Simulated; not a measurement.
Input file:

```
crystal:
  lattice:
    - [-2.692444422, 2.692533701, 0.0]
    - [-2.692444422, -2.692533701, 0.0]
    - [-0.8077333266, 0.8077601103, 9.8755476785]
  atoms:
    - { symbol: Sn, position: [-0.1097770338, 0.9999260292, 0.3661700153] }
    - { symbol: Sn, position: [0.7400750247, 7.39708e-05, 0.8661700152] }
    - { symbol: Sn, position: [0.3097770338, 0.5000739708, 0.6338299848] }
    - { symbol: Sn, position: [0.4599249753, 0.4999260292, 0.1338299848] }
    - { symbol: O, position: [0.7749014542, 0.5000985458, 0.75] }
    - { symbol: O, position: [-0.0749014542, 0.4999014542, 0.25] }
    - { symbol: O, position: [0.2749014542, 9.85458e-05, 0.75] }
    - { symbol: O, position: [0.4250985458, 0.9999014542, 0.25] }
basis:
  ecutwfc: 500
kpoints:
  mp_grid: { grid: [9, 9, 4] }
hamiltonian:
  xc: r2scan
scf:
  occupations: { method: gaussian, width: 0.03 }
output:
  forces: true
  stress: true
  eigenvalues: true
  write_density: true
  write_potential: true
  elf: true
  volumetric_format: npy
```

Command:

```sh
dft run input.yaml --threads 2 --pin off --max-ram 5120MiB --backend cpu --events-out ev --progress --plain --runs-dir out
```

Below, planes, directions and counts refer to the conventional cell (a = 3.81 Å, b = 3.81 Å, c = 9.94 Å, α = 90.00°, β = 96.60°, γ = 90.00°).

Space group P2₁/m (the run itself found P-1); not relaxed (largest force 0.4 eV/Å).

All numbers below come from DFT r2SCAN, scalar-relativistic, plane waves, PAW.

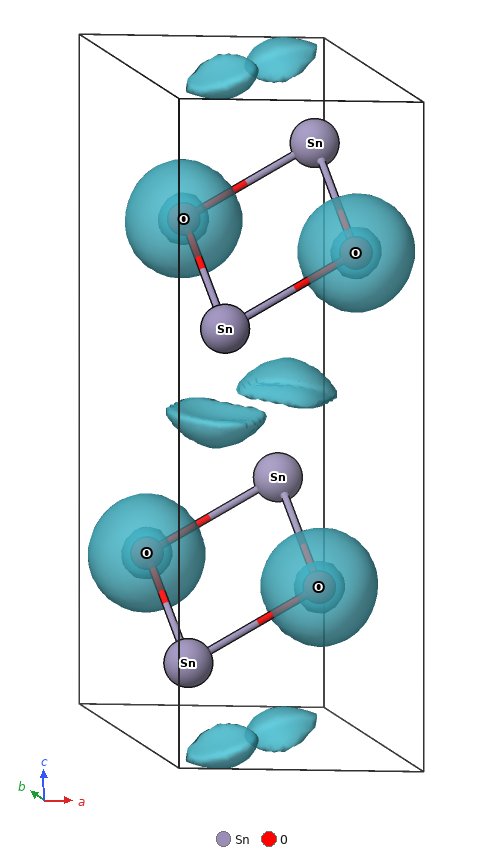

SnO. Isosurface of the ELF at 0.7 (cyan), seen slightly off an axis. Core shells and regions of very low density are left out. Sticks mark near contacts.

In a PAW calculation such maps are meaningful between the atoms, not at the nuclei.

Q: Describe the localisation domains.

A: The ELF exceeds this value in four lobes on Sn, pointing away from the bonds (lone pairs) and four regions wrapped around O (the valence shell of each), counted in one cell of 8 atoms. Any copies at cell faces, edges or corners count once. Along the contacts the grid gives the following. Sn–O (2.22 Å): the ELF peaks at about 0.85 in the valence shell of O, 0.6 Å from its nucleus, and is about 0.20 at the midpoint; no shared electron pair shows on this line.

Run time: the r2SCAN single point behind this (8 atoms in its input) took 25 s of wall time on 2 threads of AMD EPYC 9R45 (Zen 5), with a peak memory of 1.3 GiB. The host was shared with other jobs. The program was a development build.
